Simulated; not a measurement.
# What a change does: single-point calculation on RbAu

System: RbAu (Pm-3m, 2 atoms in the cell).
Method of the first run: DFT r2SCAN, scalar-relativistic, plane waves, PAW, no spin polarisation.

The structure derives from an entry of the Crystallography Open Database. Text and figures count atoms from 1; the logs count them from 0 in places.

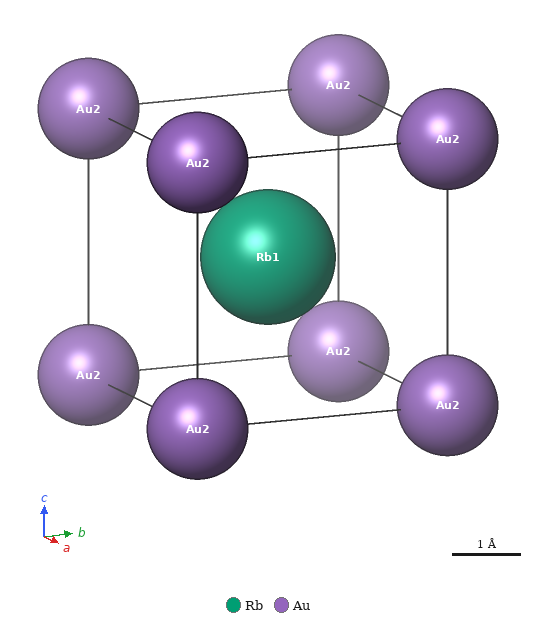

Figure 1. The structure as given in the input (spheres-only view of the cell of the calculation, seen slightly off an axis; atoms are numbered from 1 in the order of the input). An atom can appear more than once, as a periodic image.

Input file, the first run:
```yaml
crystal:
  lattice:
    - [4.0566032303, 0.0, 0.0]
    - [0.0, 4.0566032303, 0.0]
    - [0.0, 0.0, 4.0566032303]
  atoms:
    - { symbol: Rb, position: [0.5, 0.5, 0.5] }
    - { symbol: Au, position: [0.0, 0.0, 0.0] }
basis:
  ecutwfc: 500
kpoints:
  mp_grid: { grid: [10, 10, 10] }
hamiltonian:
  xc: r2scan
scf:
  occupations: { method: gaussian, width: 0.02 }
output:
  forces: true
  stress: true
  eigenvalues: true
```

Launched with:
```bash
dft run input.yaml --threads 1 --pin off --max-ram 2560MiB --backend cpu --events-out ev --progress --plain --runs-dir out
```

Hardware: 1 thread of Arm Neoverse V2, 24 GiB of memory available, shared host.

Output, shortened to warnings, some set-up lines, iterations and results (the first run):
```
Basis set: ecut = 500 eV, 1743 PW (Γ), exchange–correlation on 120×120×120 points (64 copies of the dense FFT grid, shifted against one another)
Symmetry: 48 space group operations
k-points: 56 of 1000
Initial density: superposition of atomic densities (neutral atoms: chi_scale 0, normalization atom), corrected by the library's trained network
[...]
SCF iter   1: F=—  HF=-16442.102956 eV  |F-HF|=—  |Δ(HF+E_count)|=         —  Δρ=8.36e-3  dr2=7.05e-2  dr2_τ=2.49e-2  ethr=1.77e-3  ⟨swp⟩=6.5  Hψ=5459  notcnv=0
SCF iter   2: F=—  HF=-16442.105779 eV  |F-HF|=—  |Δ(HF+E_count)|=   2.82e-3  Δρ=2.74e-3  dr2=5.01e-3  dr2_τ=2.13e-3  ethr=2.52e-4  ⟨swp⟩=2.1  Hψ=1969  notcnv=0
SCF iter   3: F=—  HF=-16442.105645 eV  |F-HF|=—  |Δ(HF+E_count)|=   1.34e-4  Δρ=1.32e-3  dr2=1.04e-3  dr2_τ=9.02e-5  ethr=1.79e-5  ⟨swp⟩=2.2  Hψ=1568  notcnv=0
SCF iter   4: F=—  HF=-16442.105651 eV  |F-HF|=—  |Δ(HF+E_count)|=   6.32e-6  Δρ=2.36e-4  dr2=3.94e-5  dr2_τ=2.11e-6  ethr=3.71e-6  ⟨swp⟩=2.0  Hψ=1905  notcnv=0
SCF iter   5: F=—  HF=-16442.105668 eV  |F-HF|=—  |Δ(HF+E_count)|=   1.63e-5  Δρ=5.03e-5  dr2=1.49e-6  dr2_τ=1.53e-7  ethr=1.41e-7  ⟨swp⟩=3.0  Hψ=1792  notcnv=0
SCF iter   6: F=-16442.105668 eV  HF=-16442.105668 eV  |F-HF|=3.03e-8  |Δ(HF+E_count)|=   5.87e-7  Δρ=9.58e-6  dr2=7.88e-8  dr2_τ=1.04e-8  ethr=3.57e-10  ⟨swp⟩=5.3  Hψ=5449  …
SCF 1 converged in 6 iterations: F = -16442.105668 eV  dr2 = 7.88e-8
SCF converged after 6 iterations
Free energy (F): -16442.105668 eV
Harris-Foulkes:  -16442.105668 eV  (|F-HF|=3.03e-8)
Internal energy: -16442.105668 eV  (E = F + TS)
E sigma→0 (E₀):  -16442.105668 eV
Fermi energy:    7.728152 eV
--- Per-component energies (eV) ---
  E_band       = -504.239822
  E_kinetic    = 802.865376
  E_local      = -3428.132935  (includes V_loc(G=0)·N_el)
  E_nonlocal   = 246.520011
  E_hartree    = 1359.572929
  E_xc         = -343.429572
  E_vxc        = -459.931553  (∫ρ·V_xc dr)
  E_paw        = -12366.606118  (= ΣΔE_a)
  E_vpaw       = -415.044506  (= ΣTr[D̂ρ^β])
  E_aug_tail   = 0.000726  (compensation charges beyond the density's cutoff)
  E_vtau       = 30.323790  (kinetic-family band-sum trace: ∫τ·v_τ [+ j·A + Jᵃ·Aᵃ] dr)
  E_ewald      = -2712.572833
  E_core_change = -0.323251  (= ΣΔE_core)
  E_smearing   = -0.000000  (= −TS)
  E_closure    = -0.000000  (closes the sum)
  Σ components = -16442.105668   (vs F -16442.105668, Δ=0.00e0)
--- Forces (eV/Å), atoms counted from 1 ---
  atom   1  Rb    -0.00000000     0.00000000     0.00000000
  atom   2  Au    -0.00000000     0.00000000     0.00000000
  max |Σ_I F_I| component: 2.40e-30 eV/Å
--- Stress (GPa, compression-positive) ---
        0.514515       0.000000       0.000000
       -0.000000       0.514515       0.000000
        0.000000       0.000000       0.514515
  P = ⅓ Tr σ = 0.5145 GPa (5.145 kbar)
```

For the second run the input was changed thus:
```diff
-    - [4.0566032303, 0.0, 0.0]
-    - [0.0, 4.0566032303, 0.0]
-    - [0.0, 0.0, 4.0566032303]
+    - [4.2302839131, 0.0, 0.0]
+    - [0.0, 4.2302839131, 0.0]
+    - [0.0, 0.0, 4.2302839131]
```

Predict how the results change.

With the same functional and potentials, the second run lies 12.8 meV per atom higher. The gap on the mesh goes from 0.45 to 0.77 eV. The pressure goes from 0.51 to −1.21 GPa. The volume per atom goes from 33.38 to 37.85 Å³. The number of SCF iterations is the same. The plane waves at Γ go from 1743 to 1935.

Output, shortened to warnings, some set-up lines, iterations and results (the second run):
```
Basis set: ecut = 500 eV, 1935 PW (Γ), exchange–correlation on 128×128×128 points (64 copies of the dense FFT grid, shifted against one another)
Symmetry: 48 space group operations
k-points: 56 of 1000
Initial density: superposition of atomic densities (neutral atoms: chi_scale 0, normalization atom), corrected by the library's trained network
[...]
SCF iter   1: F=—  HF=-16442.076508 eV  |F-HF|=—  |Δ(HF+E_count)|=         —  Δρ=7.73e-3  dr2=6.48e-2  dr2_τ=2.19e-2  ethr=1.77e-3  ⟨swp⟩=6.4  Hψ=5419  notcnv=0
SCF iter   2: F=—  HF=-16442.079821 eV  |F-HF|=—  |Δ(HF+E_count)|=   3.31e-3  Δρ=2.47e-3  dr2=3.59e-3  dr2_τ=2.16e-3  ethr=2.31e-4  ⟨swp⟩=2.1  Hψ=1986  notcnv=0
SCF iter   3: F=—  HF=-16442.080051 eV  |F-HF|=—  |Δ(HF+E_count)|=   2.30e-4  Δρ=1.20e-3  dr2=7.88e-4  dr2_τ=8.21e-5  ethr=1.28e-5  ⟨swp⟩=2.5  Hψ=1667  notcnv=0
SCF iter   4: F=—  HF=-16442.080091 eV  |F-HF|=—  |Δ(HF+E_count)|=   3.97e-5  Δρ=1.87e-4  dr2=3.04e-5  dr2_τ=1.55e-6  ethr=2.82e-6  ⟨swp⟩=2.0  Hψ=1918  notcnv=0
SCF iter   5: F=—  HF=-16442.080096 eV  |F-HF|=—  |Δ(HF+E_count)|=   5.64e-6  Δρ=4.52e-5  dr2=1.87e-6  dr2_τ=1.73e-7  ethr=1.09e-7  ⟨swp⟩=3.0  Hψ=1903  notcnv=0
SCF iter   6: F=-16442.080097 eV  HF=-16442.080097 eV  |F-HF|=1.98e-8  |Δ(HF+E_count)|=   5.31e-7  Δρ=8.89e-6  dr2=8.18e-8  dr2_τ=1.22e-8  ethr=3.57e-10  ⟨swp⟩=5.3  Hψ=5375  …
SCF 1 converged in 6 iterations: F = -16442.080097 eV  dr2 = 8.18e-8
SCF converged after 6 iterations
Free energy (F): -16442.080097 eV
Harris-Foulkes:  -16442.080097 eV  (|F-HF|=1.98e-8)
Internal energy: -16442.080097 eV  (E = F + TS)
E sigma→0 (E₀):  -16442.080097 eV
Fermi energy:    6.351273 eV
--- Per-component energies (eV) ---
  E_band       = -538.464254
  E_kinetic    = 801.492555
  E_local      = -3615.781357  (includes V_loc(G=0)·N_el)
  E_nonlocal   = 246.581130
  E_hartree    = 1436.416848
  E_xc         = -342.626472
  E_vxc        = -459.095233  (∫ρ·V_xc dr)
  E_paw        = -12366.636194  (= ΣΔE_a)
  E_vpaw       = -415.058164  (= ΣTr[D̂ρ^β])
  E_aug_tail   = 0.000710  (compensation charges beyond the density's cutoff)
  E_vtau       = 30.547395  (kinetic-family band-sum trace: ∫τ·v_τ [+ j·A + Jᵃ·Aᵃ] dr)
  E_ewald      = -2601.204066
  E_core_change = -0.323251  (= ΣΔE_core)
  E_smearing   = -0.000000  (= −TS)
  E_closure    = 0.000000  (closes the sum)
  Σ components = -16442.080097   (vs F -16442.080097, Δ=0.00e0)
--- Forces (eV/Å), atoms counted from 1 ---
  atom   1  Rb    -0.00000000    -0.00000000     0.00000000
  atom   2  Au    -0.00000000     0.00000000     0.00000000
  max |Σ_I F_I| component: 6.57e-31 eV/Å
--- Stress (GPa, compression-positive) ---
       -1.208822      -0.000000       0.000000
       -0.000000      -1.208822       0.000000
        0.000000       0.000000      -1.208822
  P = ⅓ Tr σ = -1.2088 GPa (-12.088 kbar)
```

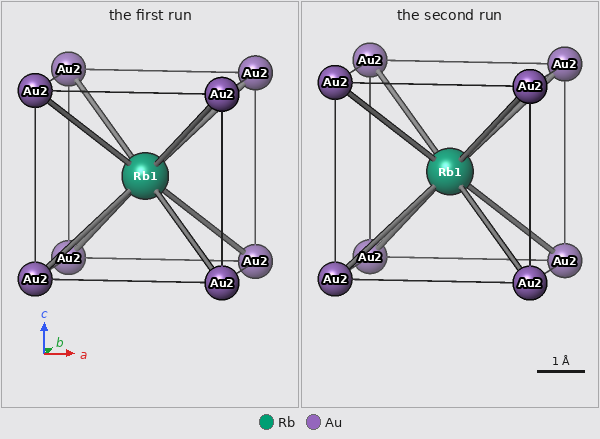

Figure 2. The two input geometries at one scale (ball-and-stick view of the cell of the calculation, seen slightly off an axis). The atoms keep their places relative to the cell (all moves are under 0.005 Å). The volume changes by +13.4 %, with a = b = c 4.057 → 4.230 Å (+4.3 %). Among the contacts that change: Rb1–Au2 3.513 → 3.664 Å.

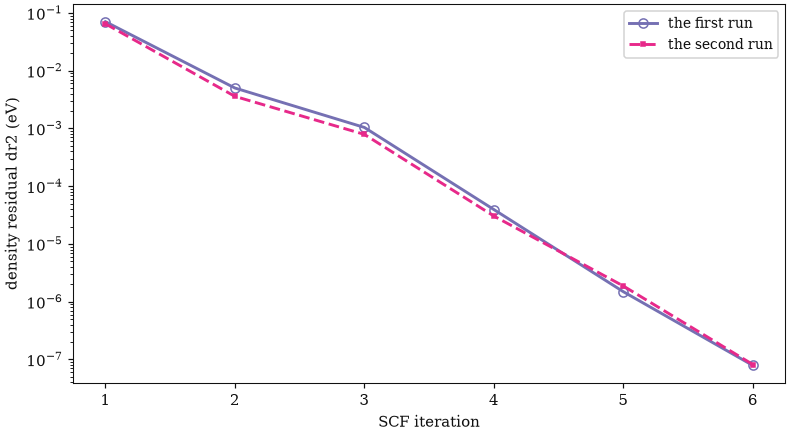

Figure 3. Convergence of the two runs: density residual dr2 against the SCF iteration. The first run takes 6 iterations in all, and the second run takes 6.

The two runs side by side:

| quantity | the first run | the second run |
| --- | --- | --- |
| outcome | converged | converged |
| free energy per atom (eV) | −8221.0528 | −8221.0400 |
| gap on the mesh (eV) | 0.45 | 0.77 |
| pressure (GPa) | 0.51 | −1.21 |
| volume per atom (Å³) | 33.38 | 37.85 |
| largest force (eV/Å) | 0.000 | 0.000 |
| SCF iterations | 6 | 6 |
| irreducible k-points | 56 | 56 |
| plane waves at Γ | 1743 | 1935 |
| wall time (shared host) | 7.3 s | 8 s |

For both runs: Spin–orbit coupling is left out, which matters for Au.
